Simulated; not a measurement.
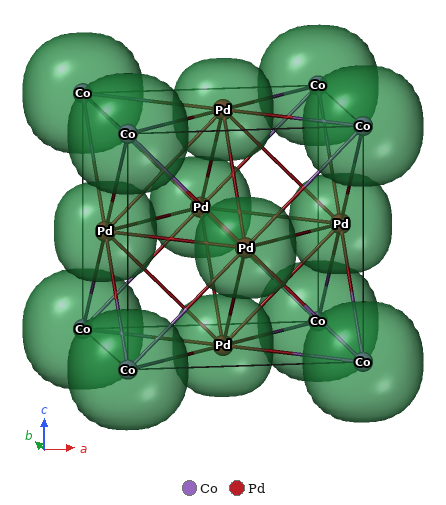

Figure 1: CoPd3. Isosurfaces of the spin density at +0.04 (green) and −0.04 e/Å³ (red), seen slightly off an axis. Sticks mark near contacts.

Space group Pm-3m; a structure taken from a database or generated by program, which may or may not match a known phase; spin-polarised.

Method: DFT PBE, scalar-relativistic, plane waves, PAW.

In a PAW calculation such maps are meaningful between the atoms, not at the nuclei.

**Where is the spin, and how is it ordered?**

The largest spin moments sit on Co: +2.1 μB in one cell of 4 atoms, with smaller moments on other sites: Pd (up to +0.37 μB): parallel moments (a ferromagnetic arrangement) in this solution. The cell of the calculation (4 atoms) carries 3.1 μB of net spin moment. Only one sign reaches the isovalue.

The run behind this (4 atoms in its input, 2 SCF iterations) took 2.2 min (wall time) on one thread of Arm Neoverse N1, with a peak memory of 0.55 GiB. The host was shared with other jobs. The program was a development build.
